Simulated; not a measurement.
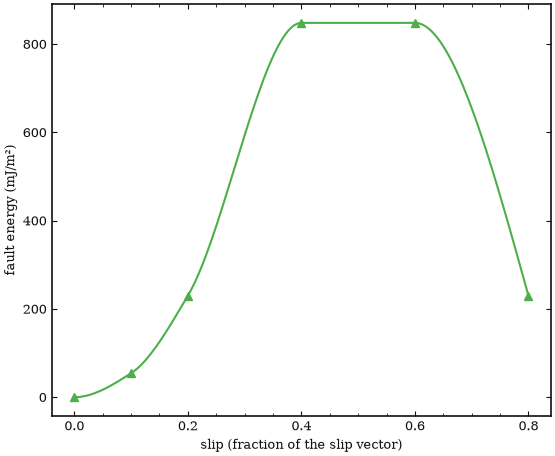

Plotted: fault energy against slip for InGaAs₂, space group R3m (No. 160).

The given structure:
```
CELL_PARAMETERS angstrom
-2.08169 -3.60559 0.00000
2.08169 -3.60559 0.00000
0.00000 0.00000 20.48012
ATOMIC_POSITIONS crystal
In 0.00000 0.00000 0.39785
In 0.33333 0.33333 0.73118
In 0.66667 0.66667 0.06452
Ga 0.00000 0.00000 0.89823
Ga 0.33333 0.33333 0.23156
Ga 0.66667 0.66667 0.56489
As 0.00000 0.00000 0.77873
As 0.33333 0.33333 0.11206
As 0.66667 0.66667 0.44539
As 0.00000 0.00000 0.26880
As 0.33333 0.33333 0.60213
As 0.66667 0.66667 0.93546
```

Method: rigid slide of a crystal across a plane by tilting cell vector c, one fault a cell, unrelaxed, by plane-wave density functional theory with PAW datasets, free energies less that of the undisturbed cell; scalar-relativistic. Level: r2SCAN, no spin polarisation.

```csv
setting,value
wave cutoff,500 eV
k mesh,9×9×2
occupations,Gaussian
smearing width,0.03 eV
k shift,"(0, 0, 0) (mesh steps)"
start,relaxed
height of the cut,0 (fraction of cell vector c)
slip vector,"(1, 0) (multiples of cell vectors a and b)"
```

The points at slip 0.6 and 0.8 follow from computed ones by symmetry.

From this curve and the settings, what does the calculation give for the shear traction and gap on the k mesh at the same points?

The shear traction goes from 0.00 GPa at slip 0.0 to −5.77 GPa at 0.8, not monotonically, with a high of 6.74 GPa at 0.4 and a low of −6.74 GPa at 0.6. The gap on the k mesh stays open and runs from 0.115 eV at slip 0.0 to 0.104 eV at 0.8, with its least value, 0.026 eV, at 0.4.

| slip (fraction of the slip vector) | shear traction (GPa) | gap on the k mesh (eV) |
| --- | --- | --- |
| 0.0 | 0.00 | 0.115 |
| 0.1 | 2.68 | 0.110 |
| 0.2 | 5.77 | 0.104 |
| 0.4 | 6.74 | 0.026 |
| 0.6 | −6.74 | 0.026 |
| 0.8 | −5.77 | 0.104 |

Note: odd k mesh can miss points on the zone edge.

Cost: 4 of the runs behind this (r2SCAN single point; inputs of 12 atoms) took 22 s to 1.7 min of wall time each, on 2 threads of AMD EPYC 9R45 (Zen 5). Launch command: `dft run input.yaml --threads 2 --pin off --max-ram 5120MiB --backend cpu --events-out ev --progress --plain --runs-dir out`. The hosts were shared with other jobs. The program was a development build.
